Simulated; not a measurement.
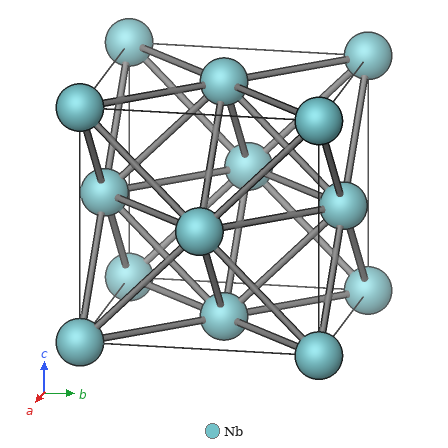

System: Nb, space group Fm-3m (No. 225). The picture shows the conventional cell.

The given structure:
```xyz
1
Lattice="0.0000 2.1064 2.1064 2.1064 0.0000 2.1064 2.1064 2.1064 0.0000" Properties=species:S:1:pos:R:3 pbc="T T T"
Nb    0.0000    0.0000    0.0000
```

Input of one of the runs behind the figure:
```
crystal:
  lattice:
    - [0.0, 2.0851442534, 2.0851442534]
    - [2.0851442534, 0.0, 2.0851442534]
    - [2.0851442534, 2.0851442534, 0.0]
  atoms:
    - { symbol: Nb, position: [0.0, 0.0, 0.0] }
basis:
  ecutwfc: 500
kpoints:
  mp_grid: { grid: [18, 18, 18] }
hamiltonian:
  xc: r2scan
scf:
  occupations: { method: gaussian, width: 0.1 }
output:
  forces: true
  stress: true
  eigenvalues: true
```

Command:
```bash
dft run input.yaml --threads 1 --pin off --max-ram 2560MiB --backend cpu --events-out ev --progress --plain --runs-dir out
```

Method: third-order Birch-Murnaghan fit to density functional energies at scaled volumes of the given relaxed cell, shape and atoms relaxed at each volume (as far as symmetry leaves them free); energies count from the fitted minimum; plane waves with PAW datasets, Γ-centred k mesh. Level: r2SCAN, no spin polarisation.

```
       setting     value
   wave cutoff    500 eV
        k mesh  18×18×18
   occupations  Gaussian
smearing width    0.1 eV
```

Describe the result: the energy above the minimum and pressure against volume. The volume takes the values 16.449, 17.010, 17.571, 18.132, 18.692, 19.253, 19.814, 20.562 Å³/atom.

A third-order Birch–Murnaghan fit gives V0 = 18.69 Å³/atom, B0 = 169 GPa and B′ = 3.4. The energy above the minimum is 171.1 meV/atom at volume 16.449 Å³/atom and 85.8 meV/atom at 20.562 Å³/atom; the lowest computed point is at volume 18.692 Å³/atom (0.0 meV/atom), in a single well. The pressure falls from 26.80 GPa at volume 16.449 Å³/atom to −13.59 GPa at 20.562 Å³/atom, and changes sign near 18.69 Å³/atom. The solid is metallic at every point.

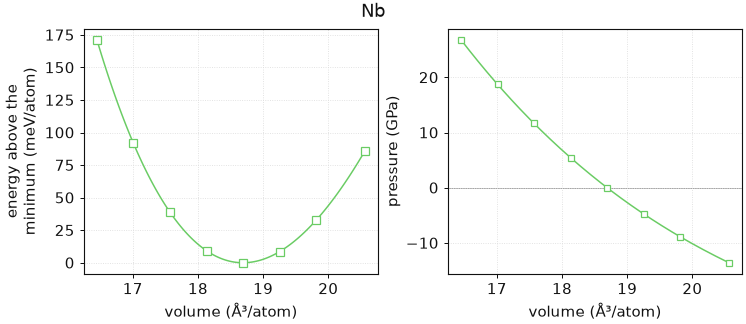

Wall time of the runs, where recorded: r2SCAN single point (7 runs), 5 to 6.6 s each; r2SCAN cell relaxation, 30 s. They ran on one thread of Arm Neoverse V1. Each time covers all that its run computed. The hosts were shared with other jobs. The program was a development build.
